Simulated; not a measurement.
## Band-structure calculation of Ga$_{2}$AsP (part 2 of 2)

Ga$_{2}$AsP (4 atoms in the cell); DFT, HSE06, plane waves, PAW, no spin polarisation; cutoff 420 eV, 6×6×6 k-mesh, fixed occupations. The structure derives from a Materials Project entry. The geometry comes from this level: r2SCAN (a point of a series of strains). It belongs to a series of runs on one base structure; here: uniaxial_z strain -5.5%.

Geometry of the input (Å; fractional positions):
```
1.9649  1.1345  6.0681
-1.9649  1.1345  6.0681
0.0000  -2.2689  6.0681
Ga 0.9960  0.9960  0.9960
Ga 0.5009  0.5009  0.5009
P  0.6268  0.6268  0.6268
As 0.1263  0.1263  0.1263
```

```
hybrid outer 2: dexx = +2.135e-6 eV, tail = 5.02e-8 eV, Δε = 2.85e-3 eV (about 9.04e-5 eV left of the loop's levels), ΔF = 2.91e-3 eV/Å (tail 8.91e-4)
NSCF: frozen V_eff on 8 k-points
hybrid SCF converged: 2 outer / 13 inner (+4 warm-up), last move |dexx| = 2.13e-6 eV, tail = 5.02e-8 eV
Stability not checked: this state was not tested for a lower state beside it, because the functional holds exact exchange (a hybrid, or Hartree-Fock), whose exchange loop this test does not read (fock_operator; see scf.lower_state_search)
Free energy (F): -13181.997433 eV
Frozen-core exchange: fock
Harris-Foulkes:  -13181.997433 eV  (|F-HF|=7.31e-10)
Internal energy: -13181.997433 eV  (E = F + TS)
E sigma→0 (E₀):  -13181.997433 eV
Fermi energy:    8.260511 eV
--- Per-component energies (eV) ---
  E_band       = -457.214497
  E_kinetic    = 406.288148
  E_local      = -6260.314560  (includes V_loc(G=0)·N_el)
  E_nonlocal   = 214.984487
  E_hartree    = 3082.295826
  E_xc         = -226.400324
  E_vxc        = -207.616103  (∫ρ·V_xc dr)
  E_exx        = -165.962516  (= α·E_x^exact, valence–valence)
  E_paw        = -6275.360532  (= ΣΔE_a)
  E_vpaw       = -443.223023  (= ΣTr[D̂ρ^β])
  E_aug_tail   = -0.000229  (compensation charges beyond the density's cutoff)
  E_ewald      = -3956.916330
  E_core_change = -0.611404  (= ΣΔE_core)
  E_smearing   = -0.000000  (= −TS)
  E_closure    = 0.000000  (closes the sum)
  Σ components = -13181.997433   (vs F -13181.997433, Δ=0.00e0)
--- Forces (eV/Å), atoms counted from 1 ---
  atom   1  Ga     0.00000000    -0.00000000    -0.02685801
  atom   2  Ga     0.00000000    -0.00000000    -0.00986743
  atom   3  P     -0.00000000     0.00000000     0.02793619
  atom   4  As     0.00000000    -0.00000000     0.00870933
  max |Σ_I F_I| component: 7.99e-5 eV/Å
--- Stress (GPa, compression-positive) ---
        3.335011       0.000000       0.000000
        0.000000       3.335011      -0.000000
        0.000000      -0.000000      10.934560
  P = ⅓ Tr σ = 5.8682 GPa (58.682 kbar)
--- Band table (eV; the first three rows and the last of 32) ---
  k-point 0: bands = ["-30.4094", "-30.4094", "-30.4049", "-30.3925", "-30.3925", "-9.5178", "-9.4441", "-9.4441", "-9.3650", "-9.3650", "-9.3496", "-9.2932", "-9.2932", "-9.2080", "-9.2080", "-6.3337", "-3.7957", "0.5451", "6.2903", "6.2903", "7.8892", "7.8892", "8.2605", "9.6247", "10.4067", "12.3620", "12.3620", "13.2300"]
  k-point 1: bands = ["-30.4095", "-30.4090", "-30.4046", "-30.3925", "-30.3924", "-9.5148", "-9.4538", "-9.4358", "-9.3681", "-9.3622", "-9.3463", "-9.2986", "-9.2865", "-9.2124", "-9.2080", "-5.9902", "-3.5965", "0.7598", "4.5562", "5.6529", "5.9340", "7.1505", "7.5439", "10.9035", "11.7301", "12.8002", "13.1307", "13.4520"]
  k-point 2: bands = ["-30.4096", "-30.4084", "-30.4042", "-30.3927", "-30.3922", "-9.5144", "-9.4690", "-9.4206", "-9.3734", "-9.3559", "-9.3497", "-9.2981", "-9.2740", "-9.2208", "-9.2066", "-5.0307", "-3.2561", "0.8254", "2.8988", "3.3721", "5.3998", "5.9876", "6.1129", "10.6977", "11.4659", "13.7718", "14.9544", "15.2178"]
  k-point 31: bands = ["-30.4094", "-30.4094", "-30.4049", "-30.3924", "-30.3924", "-9.5080", "-9.4416", "-9.4416", "-9.3628", "-9.3606", "-9.3606", "-9.2990", "-9.2990", "-9.2091", "-9.2091", "-5.5123", "-5.2806", "3.7518", "4.0606", "6.6270", "6.6270", "7.2594", "7.2594", "10.0654", "10.5449", "13.1790", "13.1790", "13.6748"]
```

### File bands.tsv
```
# k_distance	band_0	band_1	band_2	band_3	band_4	band_5	band_6	band_7	band_8	band_9	band_10	band_11	band_12	band_13	band_14	band_15	band_16	band_17	band_18	band_19	band_20	band_21	band_22	band_23	band_24	band_25	band_26	band_27
# fermi_ev = 8.260511
# lock_threshold_ev = 1e-6
# [0, 0, 0] at k_distance = 0.000000
# [-0.5, -0.5, -0.5] at k_distance = 0.517719
# [-0.5, -0.1874835203, -0.8125164797] at k_distance = 1.517043
# [-0.1874835203, 0.1874835203, -0.5] at k_distance = 1.880936
# [0, 0, -0.5] at k_distance = 2.480447
# [0, 0.3437417602, -0.3437417602] at k_distance = 3.057211
# [-0.3437417602, 0, -0.6562582398] at k_distance = 3.407138
# [-0.5, 0, -0.5] at k_distance = 3.906800
# levels_relative_to = fermi_ev
# free_energy_ev = -13181.997433
# largest_residual_norms_ev = 2.224e-4 2.879e-4 2.844e-4 2.202e-4 2.204e-4 7.686e-4 9.276e-4 9.279e-4 1.199e-3 1.200e-3 1.037e-3 9.256e-4 9.838e-4 1.293e-3 1.295e-3 2.884e-4 2.852e-4 4.430e-4 4.538e-4 5.048e-4 7.226e-4 5.073e-4 6.908e-4 8.438e-4 6.944e-4 1.192e-3 9.831e-4 1.388e-3
0.000000	-38.669919	-38.669919	-38.665392	-38.652962	-38.652962	-17.778282	-17.704576	-17.704576	-17.625487	-17.625487	-17.610079	-17.553712	-17.553712	-17.468465	-17.468465	-14.594228	-12.056254	-7.715457	-1.970167	-1.970167	-0.371335	-0.371335	0.000000	1.364175	2.146222	4.101515	4.101515	4.969484
0.517719	-38.669911	-38.669911	-38.665403	-38.652956	-38.652956	-17.768539	-17.702121	-17.702121	-17.623274	-17.621147	-17.621147	-17.559491	-17.559491	-17.469580	-17.469580	-13.772849	-13.541141	-4.508685	-4.199941	-1.633532	-1.633532	-1.001146	-1.001146	1.804869	2.284356	4.918442	4.918442	5.414252
1.517043	-38.669450	-38.669016	-38.664383	-38.653031	-38.652926	-17.770888	-17.746370	-17.678881	-17.629979	-17.622950	-17.600443	-17.553295	-17.530496	-17.476680	-17.473378	-11.813359	-11.603240	-7.652594	-7.476423	-4.773056	-4.522933	-2.696155	-2.463257	3.342382	3.499226	5.801349	6.393711	7.435208
1.880936	-38.669450	-38.669016	-38.664383	-38.653031	-38.652926	-17.770888	-17.746370	-17.678881	-17.629979	-17.622950	-17.600443	-17.553295	-17.530496	-17.476680	-17.473378	-11.813359	-11.603240	-7.652594	-7.476423	-4.773056	-4.522933	-2.696155	-2.463257	3.342382	3.499226	5.801349	6.393711	7.435208
2.480447	-38.670183	-38.668521	-38.664406	-38.653303	-38.652637	-17.778177	-17.734617	-17.674403	-17.636539	-17.614251	-17.612437	-17.554684	-17.529194	-17.485252	-17.465293	-12.143413	-11.938144	-7.238356	-7.084326	-4.011551	-3.848223	-3.053125	-2.582593	2.327583	2.784530	6.207240	6.278611	7.713613
3.057211	-38.669418	-38.669039	-38.664383	-38.653006	-38.652951	-17.770549	-17.746144	-17.679077	-17.629532	-17.623161	-17.600732	-17.553441	-17.530450	-17.475981	-17.474272	-11.823773	-11.567349	-7.634654	-7.452436	-5.023968	-4.335711	-2.911440	-2.394576	2.992482	4.772983	5.335044	5.995494	6.953238
3.407138	-38.669418	-38.669039	-38.664383	-38.653006	-38.652951	-17.770549	-17.746144	-17.679077	-17.629532	-17.623161	-17.600732	-17.553441	-17.530450	-17.475981	-17.474272	-11.823773	-11.567349	-7.634654	-7.452436	-5.023968	-4.335711	-2.911440	-2.394576	2.992482	4.772983	5.335044	5.995494	6.953238
3.906800	-38.670189	-38.668516	-38.664413	-38.653309	-38.652635	-17.786944	-17.737702	-17.677957	-17.641024	-17.614163	-17.604828	-17.550912	-17.524519	-17.482213	-17.463958	-12.428492	-11.344271	-7.978029	-7.838862	-3.687626	-3.154096	-1.582985	-1.344192	1.542914	2.127752	2.395652	5.230405	5.526771
```

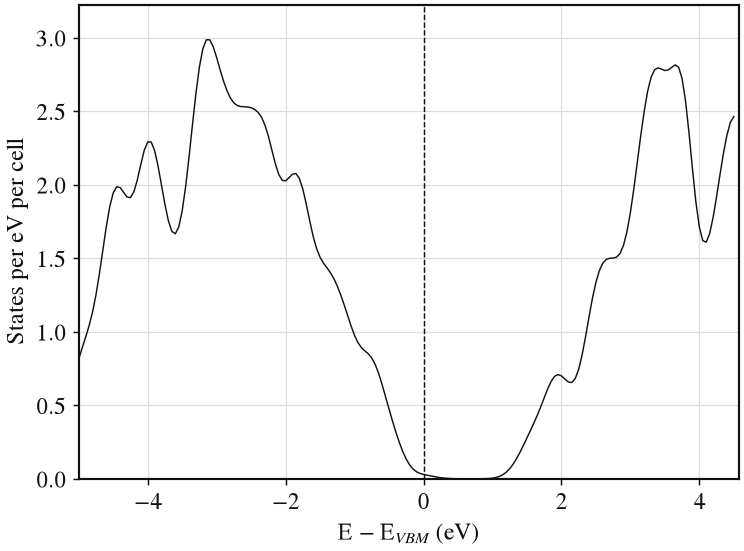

**Figure 1.** Density of states (the curve is built from the levels of the k mesh with Gaussians 0.4 eV wide, which also blur the band edges), with energies from the valence-band top. There is a gap of 1.36 eV on the k-point mesh. Small ripples come from the finite k-point mesh.

### Key numbers

| quantity | value |
| --- | --- |
| outcome | converged |
| space group (tolerance 0.01 Å) | R3m (160) |
| electrons treated | 46 |
| free energy | −13181.9974 eV |
| Fermi energy | 8.261 eV |
| gap on the k-point mesh | 1.36 eV |
| pressure | 5.87 GPa |
| largest force (length of the vector) | 0.028 eV/Å |
| wall time | 83 s (CPU time 5.1 min) |
| peak memory | 3.7 GiB |

### Remarks

The program warns: the exchange loop's threshold is looser than advised for the stress; the SCF threshold is looser than advised for the printed stress.

Hardware used: 4 threads of AMD EPYC 9R45 (Zen 5). The host was shared, and the program was a development build.
